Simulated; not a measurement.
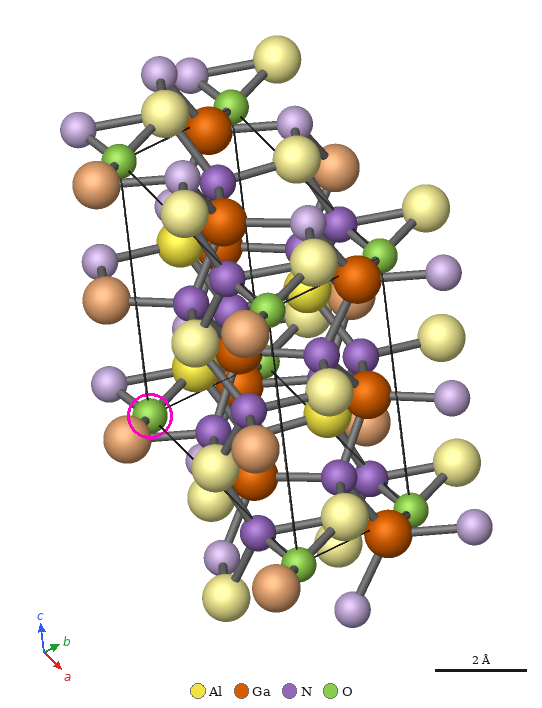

A ball-and-stick rendering, viewed slightly off an axis. The lines enclose the simulation cell; boundary atoms appear with their images. Bonded neighbours in the next cells are drawn too, in fainter colours.

The cell is given by a = 6.042 Å, b = 6.042 Å, c = 6.344 Å, α = 105.22°, β = 105.22°, γ = 116.66°.

Connected in the drawing: Al–N up to 2.37 Å, Al–O up to 2.43 Å, Ga–N up to 2.44 Å, Ga–O up to 2.44 Å, N–O up to 1.59 Å (cut-off distances).

The composition is Al4Ga4N8O.

Q: Describe the bonded network.

A: The bonds build a three-dimensional framework.

Q: What is the environment of the ringed atom?

A: It is the only oxygen atom in the cell, bonded to one Al, one Ga and one N (about 1.8 Å to Al, 1.8 Å to Ga, 1.5 Å to N).

Starting structure: a structure listed in the Materials Project, repeated into a supercell with a point defect put in. Later steps of the study changed the cell or its atoms. The atoms were relaxed in a fixed cell with the program, DFT PBE, scalar-relativistic, plane waves, PAW.

Timing: a run of the PBE relaxation behind this (17 atoms in its input) took 14 s of wall time on 4 threads of AMD EPYC 9R45 (Zen 5), with a peak memory of 0.63 GiB. Command: `dft run input.yaml --threads 4 --pin off --max-ram 10240MiB --backend cpu --events-out ev --progress --plain --runs-dir out`. The host was shared, and the program was a development build.
